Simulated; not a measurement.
The compound is KYS2 (space group R-3m, No. 166), taken as a calculation's input that goes back to an entry of the Crystallography Open Database (an earlier step may have relaxed or displaced it).

```cif
data_structure
_symmetry_space_group_name_H-M 'R-3m:H'
_symmetry_Int_Tables_number 166
_cell_length_a 4.0216
_cell_length_b 4.0216
_cell_length_c 21.8840
_cell_angle_alpha 90.000
_cell_angle_beta 90.000
_cell_angle_gamma 120.000
_cell_volume 306.52
loop_
_atom_site_label
_atom_site_type_symbol
_atom_site_symmetry_multiplicity
_atom_site_Wyckoff_symbol
_atom_site_fract_x
_atom_site_fract_y
_atom_site_fract_z
_atom_site_occupancy
K1 K 3 a 0.00000 0.00000 0.00000 1
Y1 Y 3 b 0.33333 0.66667 0.16667 1
S1 S 6 c 0.00000 0.00000 0.23444 1
```

Describe the stacking along c, with columns A (0, 0), B (1/3, 2/3), C (2/3, 1/3) of the hexagonal mesh.

K(A) – S(C) – Y(B) – S(A) – K(C) – S(B) – Y(A) – S(C) – K(B) – S(A) – Y(C) – S(B) (twelve layers in 21.88 Å).

S layers alone: CABCAB, the cubic type.

Y: three octahedral sites; K: three octahedral sites, counted in one hexagonal cell.

Polytype symbol O3, Delmas's symbol (site of K and number of slabs in the repeat).

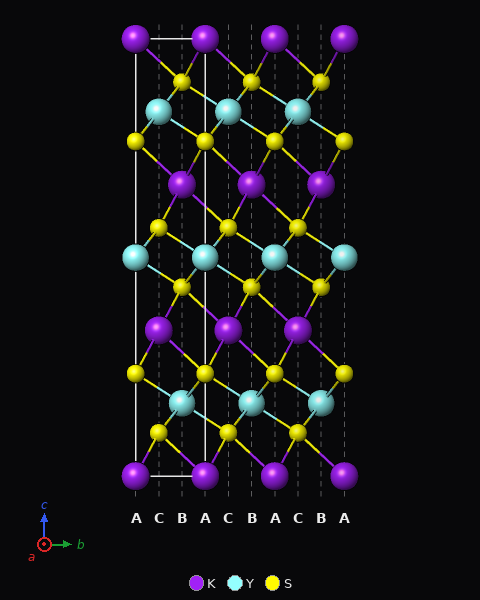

The picture looks along a close-packed row of the hexagonal mesh; c points upwards. The dashed lines mark the three columns A (0, 0), B (1/3, 2/3) and C (2/3, 1/3). The sequence starts with the first layer at or above the cell's origin.

Cost: the calculation behind this (4 atoms in its input) needed 78 s of wall time on one thread (processor not recorded). The program was a development build.
